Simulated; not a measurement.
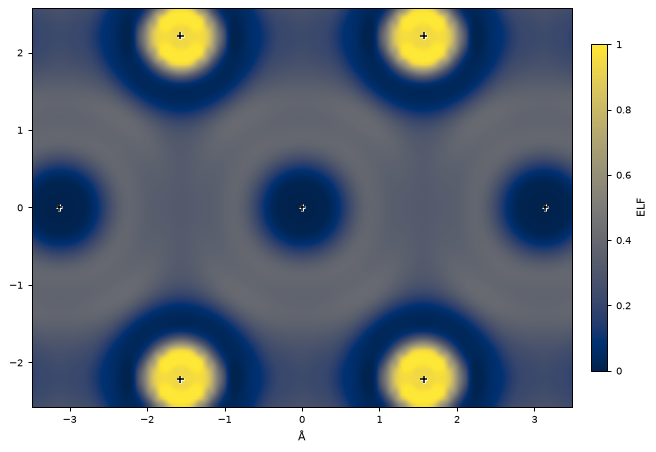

The electron localisation function on a plane through atoms (crosses mark nuclei in the plane).

These are results of Kohn-Sham DFT of a periodic cell, PBE, built-in PAW, not measurements.

Candidates:
A. Cr, a = 2.29 Å, b = 4.93 Å, c = 4.06 Å, α = 90.00°, β = 90.00°, γ = 90.00°. Space group Cmcm; a cell that goes back to a database of computed crystals (as listed there, or changed since), not necessarily the ambient phase; computed pressure about 8 GPa in this cell; the program warned that a starting moment wasn't kept; spin-polarised, but the moments vanished.
B. LiPb, a = 3.14 Å, b = 3.14 Å, c = 3.14 Å, α = 90.00°, β = 90.00°, γ = 90.00°. Space group Pm-3m; computed pressure about 30 GPa in this cell.

Question: Which candidate gave the map?

Answer: Candidate B: LiPb on the (11̄0) plane of the conventional cell, which holds Pb and Li. Li–Pb (2.72 Å): the ELF is about 0.40 at the midpoint.

Wall time of the runs with 2 atoms in the input: PBE cell relaxation, 7.3 s; PBE single point, 21 s. They ran on 2 threads of Intel Xeon 6975P-C (Granite Rapids). Each time covers all that its run computed. The hosts were shared, so the times are rough. The program was a development build.
